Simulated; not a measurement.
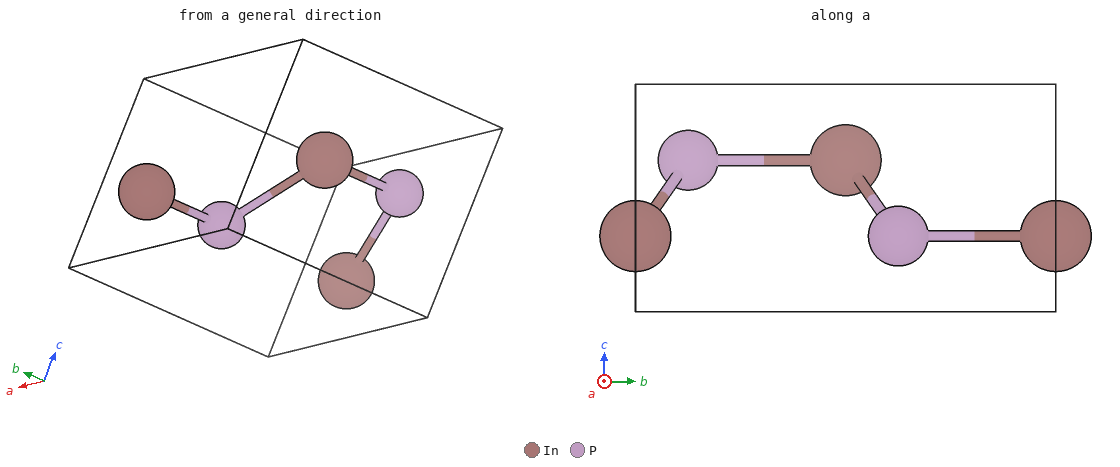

Crystal structure, ball-and-stick style, seen from a general direction and along the a axis. The lines enclose the conventional unit cell; boundary atoms appear with their images.

Lattice: a = 4.06 Å, b = 6.84 Å, c = 4.17 Å, α = 90.00°, β = 117.40°, γ = 90.00°.

The bonds drawn are In–P up to 3.15 Å (cut-off distances).

> What ratio of elements does the structure have?

InP. The cell holds 2 In, 2 P, counting shared atoms by their share.

> Space group?

P2_1 (No. 4), with In on 2a and P on 2a.

> What is the topology of the bonding, in broad terms?

The bonds build a three-dimensional framework.

The cell started as a structure listed in the Materials Project. The cell was then strained or its atoms displaced on purpose. It was run through an electronic-structure code as a DFT input.

Run time: the LDA single point behind this (4 atoms in its input) took 1.9 min of wall time on one thread of Intel Xeon at 2.5 GHz (Skylake/Cascade Lake), with a peak memory of 0.76 GiB. The host was shared with other jobs. The program was a development build.
